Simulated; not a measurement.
## Geometry relaxation, with input and output: AlB17P18 (charge −1) (part 1 of 3)

System: AlB17P18 (defect cell, 36 atoms in the cell, total charge −1).
Method: DFT PBE, scalar-relativistic, plane waves, PAW, spin-polarised.

The structure derives from a Materials Project entry. It belongs to a series of runs on one base structure; here: Al on a B site (b), charge -1, atoms relaxed at the host's cell. Figures and captions count atoms from 1; the log counts them from 0 in places.

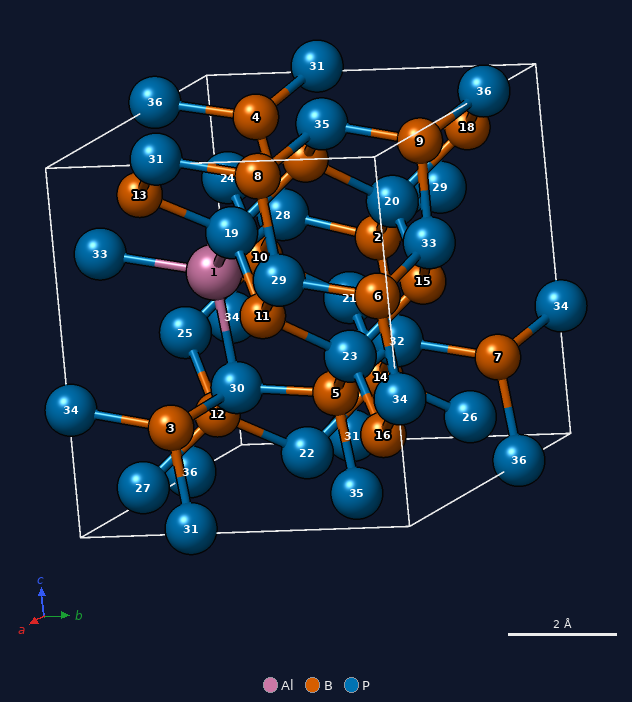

Fig. 1: The input geometry (ball-and-stick view of the cell of the calculation, seen slightly off an axis; atoms are numbered from 1 in the order of the input). An atom can appear more than once, as a periodic image. Near neighbours in the periodic cell (some may lie outside the picture): Al has 4 P at 2.18 to 2.23 Å; B has 4 P at 1.90 to 1.99 Å; P has 1 Al at 2.18 to 2.23 Å and 3 B at 1.90 to 1.98 Å; P has 4 B at 1.91 to 1.99 Å.

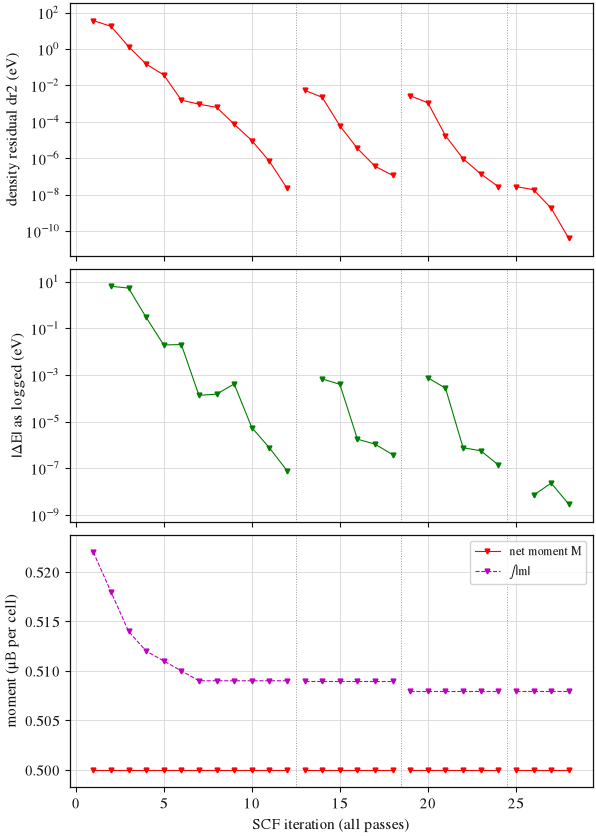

Fig. 2: Convergence of the self-consistent field: density residual dr2, size of the energy change and magnetic moment against the SCF iteration. The dotted lines part the SCF passes of the relaxation: geometry steps, rejected trials and re-solves on a re-selected basis. The passes take 12, 6, 6 and 4 iterations. The net moment stays at 0.5 μB per cell.

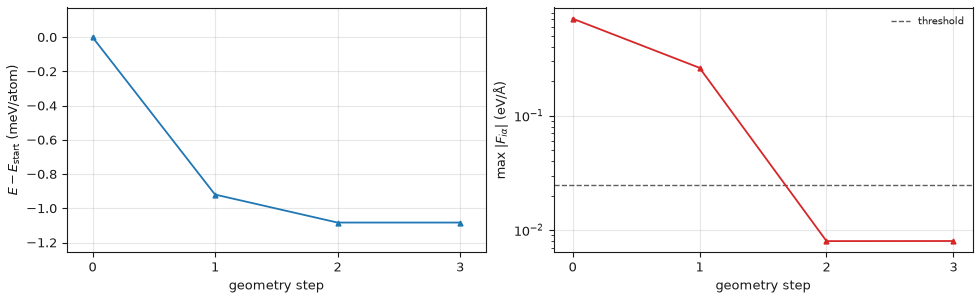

Fig. 3: Progress of the relaxation, step by step (the first geometry is step 0 here and step 1 in the log).

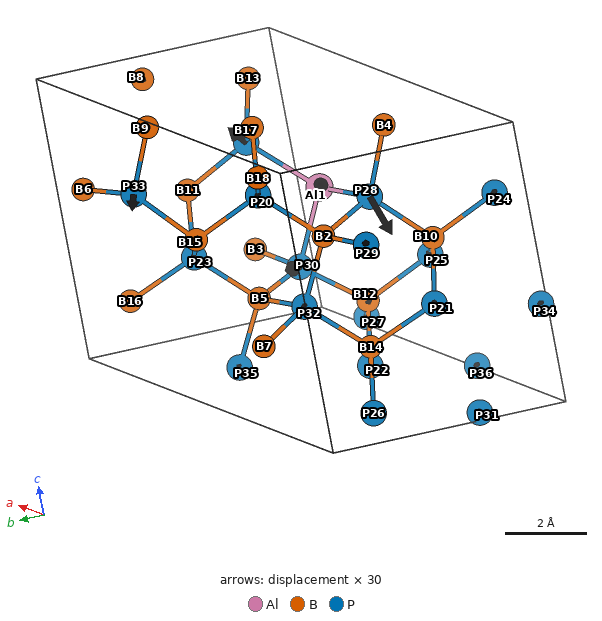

Fig. 4: The starting structure with the displacements as black arrows, magnified 30 times (ball-and-stick view of the cell of the calculation, seen at an oblique angle). The largest move is that of P28, 0.037 Å. By element the largest moves are P 0.037 Å, Al 0.017 Å, B 0.005 Å. The cell stays as it was. Among the contacts that change: B10–P28 1.982 → 1.953 Å, B4–P28 1.902 → 1.931 Å, Al1–P28 2.183 → 2.208 Å, Al1–P19 2.202 → 2.227 Å. Over 3 geometry steps the energy falls by 1.1 meV per atom. Largest force component: 0.71 eV/Å at the start, 0.008 eV/Å at the end. (Atoms are counted from 1 in the order of the input.)

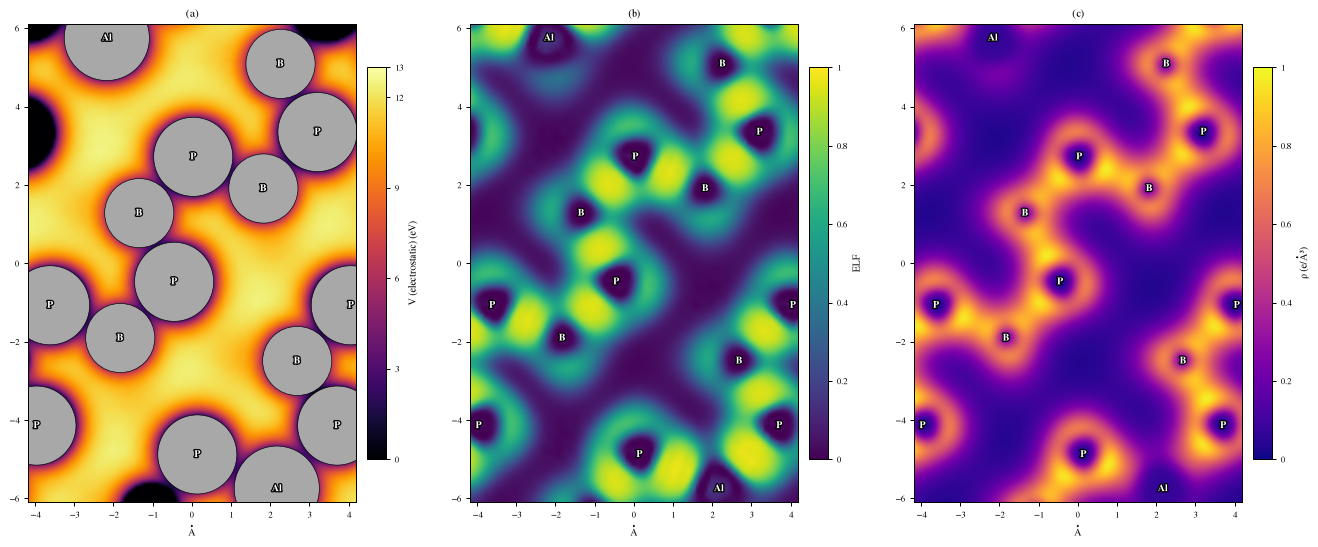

Fig. 5: (a) electrostatic potential energy of an electron; (b) electron localisation function; (c) valence charge density (pseudo) on the (011̄) plane of the calculation cell. Grey discs, where drawn, cover atomic cores. B–P (1.94 Å): ρ at the midpoint is about 0.92 e/Å³; the ELF peaks at about 0.95 between the atoms, which marks localised, shared-pair bonding. B–P (1.96 Å): ρ at the midpoint is about 0.9 e/Å³; the ELF peaks at about 0.95 between the atoms (localised, shared-pair bonding). B–P (1.99 Å): ρ is about 0.85 e/Å³ halfway; the ELF peaks at about 0.95 between the atoms (localised, shared-pair bonding). Away from the nuclei the density in this plane falls to 0.03 e/Å³ at its lowest. Outside the cores the potential energy rises away from the atoms and is highest about 1.9 Å from the nearest atoms; outside the discs it spans about 12 eV, and its zero is arbitrary. The plotted fields are those of the smooth pseudo-waves, so they aren't physical inside the PAW spheres.

The input that produced these results follows, with the program's output.

Input
```yaml
crystal:
  lattice:
    - [4.7996152818, -2.7710591749, 5.3056159552]
    - [-1.0e-10, 5.5421183499, 5.3056159552]
    - [-4.7996152817, -2.771059175, 5.3056159552]
  atoms:
    - { symbol: Al, position: [0.6095622255, 0.2800004778, 0.6120365738], spin: 0.2 }
    - { symbol: B, position: [0.2747082226, 0.6141043493, 0.6122838181] }
    - { symbol: B, position: [0.9471456401, 0.2784026656, 0.2755443592] }
    - { symbol: B, position: [0.2747013419, 0.2784036879, 0.947996138] }
    - { symbol: B, position: [0.6114523929, 0.6141084576, 0.275537955] }
    - { symbol: B, position: [0.9471570567, 0.9416574193, 0.6122834834] }
    - { symbol: B, position: [0.2770939821, 0.9440450826, 0.2779265711] }
    - { symbol: B, position: [0.945419077, 0.6123718713, 0.9462498611] }
    - { symbol: B, position: [0.61145241, 0.9416585266, 0.9479864468] }
    - { symbol: B, position: [0.214416203, 0.2205174615, 0.5543926272] }
    - { symbol: B, position: [0.8942855729, 0.5612320703, 0.5568636743] }
    - { symbol: B, position: [0.5535701203, 0.220516799, 0.2152343964] }
    - { symbol: B, position: [0.8942856618, 0.2229869347, 0.8951098487] }
    - { symbol: B, position: [0.2224843799, 0.554942858, 0.2233151129] }
    - { symbol: B, position: [0.5535683956, 0.8813620877, 0.5543959633] }
    - { symbol: B, position: [0.887994257, 0.8894322184, 0.2233132095] }
    - { symbol: B, position: [0.5560425295, 0.5612338428, 0.8951085303] }
    - { symbol: B, position: [0.2224872441, 0.8894352482, 0.8888224902] }
    - { symbol: P, position: [0.7500286536, 0.4165349677, 0.750054468], spin: 0.2 }
    - { symbol: P, position: [0.4017773398, 0.7333304509, 0.7375244842] }
    - { symbol: P, position: [0.0663807446, 0.4036428486, 0.4026037588] }
    - { symbol: P, position: [0.4017781757, 0.4036497433, 0.0672084816] }
    - { symbol: P, position: [0.736696541, 0.7333317772, 0.4026065333] }
    - { symbol: P, position: [0.0663872889, 0.0687247847, 0.7375235297] }
    - { symbol: P, position: [0.4020062278, 0.0689510925, 0.4028249767] }
    - { symbol: P, position: [0.0698521315, 0.7367999262, 0.0706784797] }
    - { symbol: P, position: [0.73669914, 0.0687244971, 0.0672058642] }
    - { symbol: P, position: [0.3159245985, 0.3536665504, 0.6916247138], spin: 0.2 }
    - { symbol: P, position: [0.0178533129, 0.6848019724, 0.6805260794] }
    - { symbol: P, position: [0.6839873154, 0.3542329151, 0.3161275367], spin: 0.2 }
    - { symbol: P, position: [0.017846102, 0.346647394, 0.0186887574] }
    - { symbol: P, position: [0.3471138702, 0.6797978295, 0.3479431281] }
    - { symbol: P, position: [0.6869157946, -0.0201796329, 0.6897328855], spin: 0.2 }
    - { symbol: P, position: [0.0128464497, 0.0140629786, 0.347943728] }
    - { symbol: P, position: [0.6796960308, 0.6848054565, 0.0186830303] }
    - { symbol: P, position: [0.3471126304, 0.0140627783, 0.0136802912] }
  host:
    lattice:
      - [3.1997435212, 0.0, 0.0]
      - [-1.5998717606, 2.7710591749, 0.0]
      - [0.0, 0.0, 5.3056159552]
    atoms:
      - { symbol: B, position: [0.6666666667, 0.3333333333, 0.5003791147] }
      - { symbol: B, position: [0.3333333333, 0.6666666667, 0.0003791147] }
      - { symbol: P, position: [0.6666666667, 0.3333333333, 0.8746208853] }
      - { symbol: P, position: [0.3333333333, 0.6666666667, 0.3746208853] }
total_charge: -1
basis:
  ecutwfc: 420
  xc_grid: 2
kpoints:
  mp_grid: { grid: [2, 2, 2], shift: [0.5, 0.5, 0.5] }
hamiltonian:
  xc: pbe
scf:
  occupations: { method: gaussian, width: 0.01 }
output:
  forces: true
  stress: false
  eigenvalues: true
  populations: true
  charged_corrections:
    defect_position: [0.61123748, 0.27790415, 0.61123748]
    epsilon: [[9.0331, 0.0, 0.0], [0.0, 9.0331, 0.0], [0.0, 0.0, 9.5572]]
  write_density: true
  write_potential: true
  elf: true
  volumetric_format: npy
magnetization:
  spin_polarized: true
relax:
  adjacent_minimum: "off"
  f_tol: 0.025
  max_steps: 45
```

Run as:
```bash
dft run input.yaml --threads 4 --pin off --max-ram 10240MiB --backend cpu --events-out ev --progress --plain --runs-dir out
```

Log
```
Engine: dft, aarch64-unknown-linux-gnu
Pseudopotentials: kind: paw
Pseudopotential: Al, paw, valence charge 3, recommended cutoff 420 eV (normal), Al.paw
Pseudopotential: B, paw, valence charge 3, recommended cutoff 420 eV (normal), B.paw
Pseudopotential: P, paw, valence charge 5, recommended cutoff 420 eV (normal), P.paw
Functional definition: PBE
  parameter kappa = 0.804
  parameter beta = 0.06672455060314922
  exchange = pbe_x(kappa = kappa, mu = beta*pi^2/3)
  correlation = pbe_c(beta = beta)
Crystal: 36 atoms, lattice volume = 423.389 Å³
Basis set: ecut = 420 eV, 8219 PW (Γ), exchange–correlation on 108×108×108 points (8 copies of the dense FFT grid, shifted against one another)
Bands: 109, of which v1, the nominal top of the filled ones, is band 73 counted from 1 (72 counted from 0)
Symmetry: 1 space group operations
Space group: P1 (ITA 1), of the structure as read, at distance tolerance 7.5e-5 Å
Magnetic group: BNS 1.1 (UNI 1), of the structure as read, at distance tolerance 7.5e-5 Å
k-points: 4 of 8 (time reversal used)
Non-local potential: Al, projectors of the file, l = 0: 2, l = 1: 2, l = 2: 1
Non-local potential: B, projectors of the file, l = 0: 2, l = 1: 2, l = 2: 1
Non-local potential: P, projectors of the file, l = 0: 2, l = 1: 2, l = 2: 2
PAW form: soft (Blöchl's): semilocal exchange-correlation on the pseudo side does not see the compensation charge
PAW one-centre angular grid: Al, 110 points (default); XC on 64 Gauss nodes
PAW one-centre angular grid: B, 110 points (default); XC on 64 Gauss nodes
PAW one-centre angular grid: P, 110 points (default); XC on 64 Gauss nodes
Initial density: superposition of atomic densities (chi_scale 0.1, normalization cell, long waves kept (reshape's long-wave potential 0.05 eV rms))
Starting moments: Σ|m| = 1 μB on 5 of 36 sites
Initial wavefunctions: pseudopotential atomic-orbital guess
Functional: x = pbe(κ = 0.804, μ = 0.2195149727645171), c = pbe(β = 0.06672455060314922)
SCF iter   1: F=—  HF=-16803.845983 eV  |F-HF|=—  |Δ(HF+E_count)|=         —  Δρ=4.45e-2 (↑4.40e-2 ↓4.45e-2)  dr2=3.61e1  dr2_m=2.17e-2  M=0.500 μB ∫|m|=0.522 μB  β_m=0.30  ethr=3.10e-3  ⟨swp⟩=8.0  Hψ=4452  notcnv=0  defer=34
preconditioner: auto → Kerker (q_TF=auto, 2.282 Å⁻¹)  [metal: Δε(μ)=0.005 eV  Ē_g=10.829 eV  σ=0.010 eV  W_gap=0.25  n_scr=92 (ndim 8)  ℏωp=21.7 eV  f_vac=0.000  D(μ)=34.56/eV (n_scr^D=414)]
spin=Collinear: Kerker preconditioning applied to the charge; magnetization (m = ρ↑ − ρ↓) channel mixes plain (no charge-response kernel on spin).
SCF iter   2: F=—  HF=-16797.502586 eV  |F-HF|=—  |Δ(HF+E_count)|=    6.34e0  Δρ=3.13e-2 (↑3.08e-2 ↓3.13e-2)  dr2=1.75e1  dr2_m=1.15e-2  M=0.500 μB ∫|m|=0.518 μB  β_m=0.30  ethr=3.10e-3  ⟨swp⟩=2.0  Hψ=1411  notcnv=0  defer=225
SCF iter   3: F=—  HF=-16792.147334 eV  |F-HF|=—  |Δ(HF+E_count)|=    5.36e0  Δρ=8.65e-3 (↑7.90e-3 ↓8.65e-3)  dr2=1.36e0  dr2_m=6.14e-3  M=0.500 μB ∫|m|=0.514 μB  β_m=0.30  ethr=3.10e-3  ⟨swp⟩=3.0  Hψ=1359  notcnv=0  defer=225
SCF iter   4: F=—  HF=-16791.850988 eV  |F-HF|=—  |Δ(HF+E_count)|=   2.96e-1  Δρ=2.94e-3 (↑2.52e-3 ↓2.94e-3)  dr2=1.48e-1  dr2_m=3.37e-3  M=0.500 μB ∫|m|=0.512 μB  β_m=0.30  ethr=9.37e-4  ⟨swp⟩=3.1  Hψ=1649  notcnv=0  defer=226
SCF iter   5: F=—  HF=-16791.870404 eV  |F-HF|=—  |Δ(HF+E_count)|=   1.94e-2  Δρ=1.88e-3 (↑1.88e-3 ↓1.87e-3)  dr2=3.75e-2  dr2_m=1.86e-3  M=0.500 μB ∫|m|=0.511 μB  β_m=0.30  ethr=1.02e-4  ⟨swp⟩=3.0  Hψ=1292  notcnv=0  defer=226
SCF iter   6: F=—  HF=-16791.890589 eV  |F-HF|=—  |Δ(HF+E_count)|=   2.02e-2  Δρ=6.09e-4 (↑5.46e-4 ↓6.09e-4)  dr2=1.55e-3  dr2_m=1.03e-3  M=0.500 μB ∫|m|=0.510 μB  β_m=0.30  ethr=2.59e-5  ⟨swp⟩=2.9  Hψ=1337  notcnv=0  defer=226
SCF iter   7: F=—  HF=-16791.890455 eV  |F-HF|=—  |Δ(HF+E_count)|=   1.34e-4  Δρ=4.57e-4 (↑4.23e-4 ↓4.57e-4)  dr2=9.25e-4  dr2_m=5.67e-4  M=0.500 μB ∫|m|=0.509 μB  β_m=0.30  ethr=1.07e-6  ⟨swp⟩=1.9  Hψ=999  notcnv=0  defer=226
Mixer restart at iter 7: flushing history
spin-set hold released at iteration 7 (site moments contracting): the magnetisation degrees of freedom join the quasi-Newton model from the next iteration; the mixer history was flushed
SCF iter   8: F=—  HF=-16791.890606 eV  |F-HF|=—  |Δ(HF+E_count)|=   1.51e-4  Δρ=3.40e-4 (↑3.20e-4 ↓3.40e-4)  dr2=6.24e-4  dr2_m=3.13e-4  M=0.500 μB ∫|m|=0.509 μB  β_m=0.65  ethr=6.38e-7  ⟨swp⟩=1.5  Hψ=704  notcnv=0  defer=226
SCF iter   9: F=—  HF=-16791.891018 eV  |F-HF|=—  |Δ(HF+E_count)|=   4.12e-4  Δρ=4.41e-5 (↑4.23e-5 ↓4.41e-5)  dr2=7.40e-5  dr2_m=2.30e-6  M=0.500 μB ∫|m|=0.509 μB  β_m=0.82  ethr=4.30e-7  ⟨swp⟩=2.0  Hψ=1248  notcnv=0  defer=226
SCF iter  10: F=—  HF=-16791.891024 eV  |F-HF|=—  |Δ(HF+E_count)|=   5.58e-6  Δρ=1.23e-5 (↑1.23e-5 ↓1.22e-5)  dr2=9.35e-6  dr2_m=1.62e-7  M=0.500 μB ∫|m|=0.509 μB  β_m=0.91  ethr=1.08e-8  ⟨swp⟩=22.0  Hψ=9138  notcnv=0
SCF iter  11: F=—  HF=-16791.891023 eV  |F-HF|=—  |Δ(HF+E_count)|=   7.56e-7  Δρ=4.82e-6 (↑4.82e-6 ↓4.50e-6)  dr2=6.81e-7  dr2_m=3.74e-8  M=0.500 μB ∫|m|=0.509 μB  β_m=0.96  ethr=6.45e-9  ⟨swp⟩=12.0  Hψ=5900  notcnv=0
SCF iter  12: F=-16791.891023 eV  HF=-16791.891023 eV  |F-HF|=4.01e-9  |Δ(HF+E_count)|=   7.89e-8  Δρ=1.09e-6 (↑8.33e-7 ↓1.09e-6)  dr2=2.24e-8  dr2_m=1.21e-9  M=0.500 μB ∫|m|=0.509 μB  ethr=4.70e-10  ⟨swp⟩=9.1  Hψ=4628  notcnv=0
SCF 1 converged in 12 iterations: F = -16791.891023 eV  dr2 = 2.24e-8
  greatest PAW one-centre occupation: 0.782 electrons in one spin orbital (limit 2), on the P atom at site 18 (counted from 0), in its partial waves of l = 0
relax step   1: F+E_penalty+E_count = -16791.89102318 eV  Δ(F+E_penalty+E_count) = +0.000e0 eV  max|allowed force component| = 7.072e-1 eV/Å  Δτ_max = 0.0000 Å  (12 SCF iters, dr2 threshold 1.56e-5 eV, accepted)
Initial density: handed on by an earlier stage of this run
Starting moments: Σ|m| = 1 μB on 5 of 36 sites; this step starts from the density that it was given
Initial wavefunctions: those handed on with the density
iter 1 solved again at ethr=3.55e-6 eV; its pass at ethr=3.10e-3 eV (dr2=5.15e-3 eV) is discarded
```

The PBE relaxation behind this (36 atoms in its input) needed 2.8 min of wall time on 4 threads of Arm Neoverse N1, with a peak memory of 1.3 GiB. The machine was shared with other jobs. The program was a development build.
